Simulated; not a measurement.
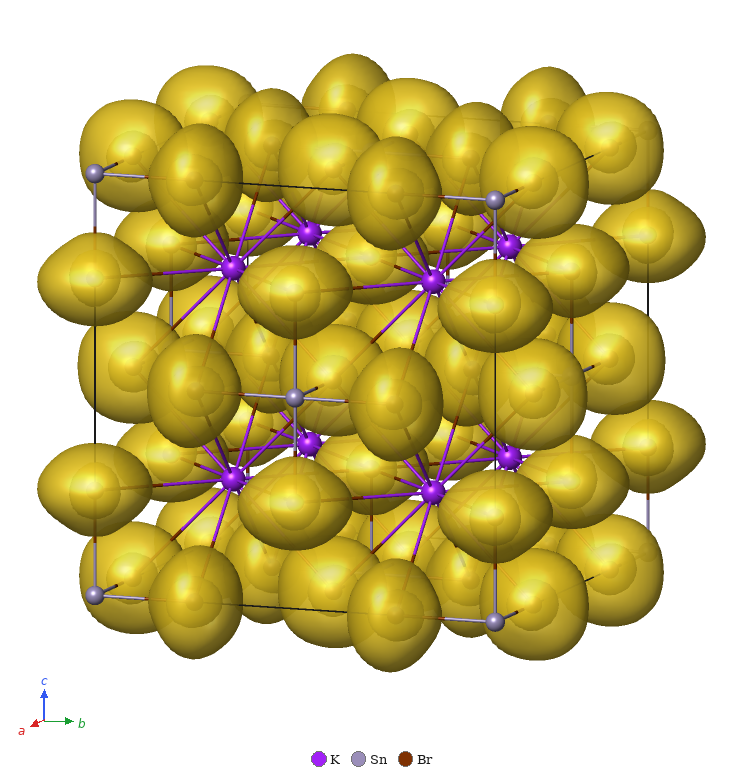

*K2SnBr6. Isosurface of the electron localisation function at 0.75 (yellow), seen slightly off an axis. Core shells and regions of very low density are left out. Sticks mark near contacts.*

Space group Fm-3m; a cell that goes back to a database of computed crystals (as listed there, or changed since), not necessarily the ambient phase; started from the database structure prototype, which need not be the ambient phase.

Level of theory: DFT, r2SCAN+rVV10, plane waves, PAW.

Describe the localisation domains.

At this value the surface marks out 24 regions wrapped around Br (the valence shell of each), counted in one cell of 36 atoms. Any copies at cell faces, edges or corners count once. Profiles from the grid: Sn–Br (2.61 Å): the ELF is about 0.55 at the midpoint. K–Br (3.71 Å): the ELF is about 0.05 at the midpoint; an ionic contact with no shared pair.

Time and hardware: the r2SCAN+rVV10 relaxation behind this (9 atoms in its input) needed 34 s of wall time on 4 threads of Arm Neoverse V2, with a peak memory of 1.9 GiB. The host was shared, so the time is rough. The program was a development build.
